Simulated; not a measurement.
Consider MnO2.

The calculation's input:

```
crystal:
  lattice:
    - [4.4004184607, 0.0, 0.0]
    - [0.0, 4.4004184607, 0.0]
    - [0.0, 0.0, 2.86707794]
  atoms:
    - { symbol: Mn, position: [0.5, 0.5, 0.5], spin: 4.0 }
    - { symbol: Mn, position: [0.0, 0.0, 0.0], spin: 4.0 }
    - { symbol: O, position: [0.80491615, 0.19508385, 0.5] }
    - { symbol: O, position: [0.69508385, 0.69508385, 0.0] }
    - { symbol: O, position: [0.19508385, 0.80491615, 0.5] }
    - { symbol: O, position: [0.30491615, 0.30491615, 0.0] }
hamiltonian:
  xc: pbe
  pseudopotentials: { kind: paw }
magnetization:
  spin_polarized: true
kpoints:
  mp_grid: { grid: [5, 5, 7] }
scf:
  occupations: { method: fermi_dirac, width: 0.05 }
output:
  forces: true
  stress: true
  eigenvalues: true
  write_density: true
  write_potential: true
  elf: true
  volumetric_format: npy
relax:
  f_tol: 0.01
  max_steps: 40
  cell: { stress_tol: 0.05, p_target: 2.0 }
```

Run with:

```sh
dft run input.yaml --threads 2 --pin off --max-ram 5632MiB --backend cpu --events-out ev --progress --plain --runs-dir out
```

Below, planes, directions and counts refer to the conventional cell (a = 4.43 Å, b = 4.43 Å, c = 2.87 Å, α = 90.00°, β = 90.00°, γ = 90.00°).

The fields are those of the relaxed geometry.

Space group P4₂/mnm; a cell that goes back to a database of computed crystals (as listed there, or changed since), not necessarily the ambient phase; computed pressure about 2 GPa in this cell; the SCF solution may not be the lowest one; the program warned that another magnetic order may lie lower; spin-polarised.

Theory: Kohn-Sham DFT of a periodic cell, PBE, built-in PAW.

> What can the converged valence pseudo-density, electron localisation function and spin density tell about the bonding?

Mn–O (1.89 Å): the density is about 0.82 e/Å³ at the midpoint; the ELF peaks at about 0.80 in the valence shell of O, 0.6 Å from its nucleus, and is about 0.25 at the midpoint (no localised pair shows between them).
The largest spin moments sit on Mn: +2.4 μB (×2) in one cell of 6 atoms, with smaller moments on O (up to +0.10 μB): parallel moments (a ferromagnetic arrangement) in this solution. The cell of the calculation (6 atoms) carries 6.0 μB of net spin moment.

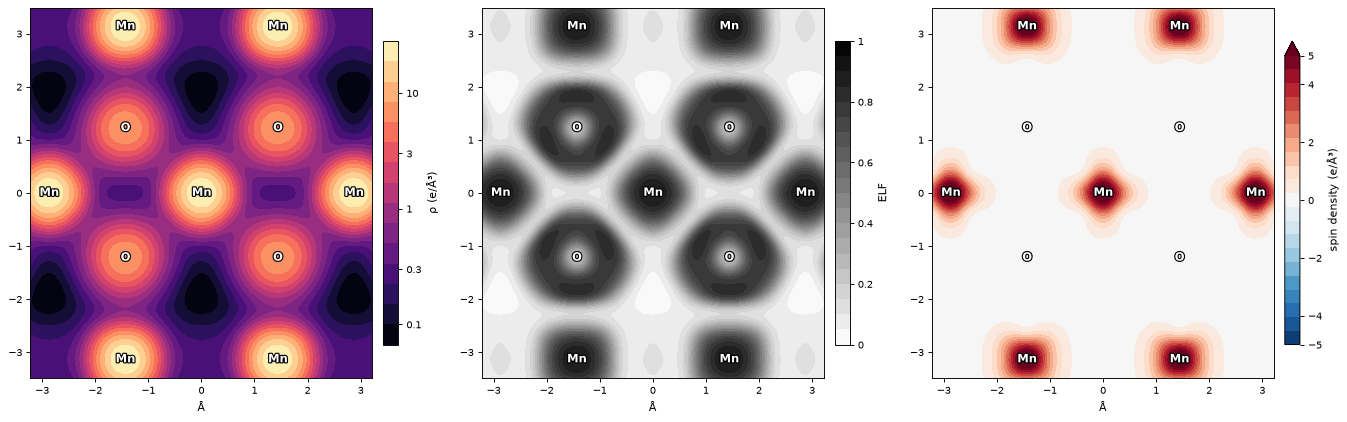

Computed valence pseudo-density, electron localisation function and spin density on the (11̄0) plane of the conventional cell, in this order. 

Core electrons are frozen (PAW), and the valence fields are smoothed inside the atomic spheres.

Time and hardware: the PBE cell relaxation behind this (6 atoms in its input) took 22 s of wall time on 2 threads of Arm Neoverse V2, with a peak memory of 0.39 GiB. The host was shared, so the time is rough. The program was a development build.
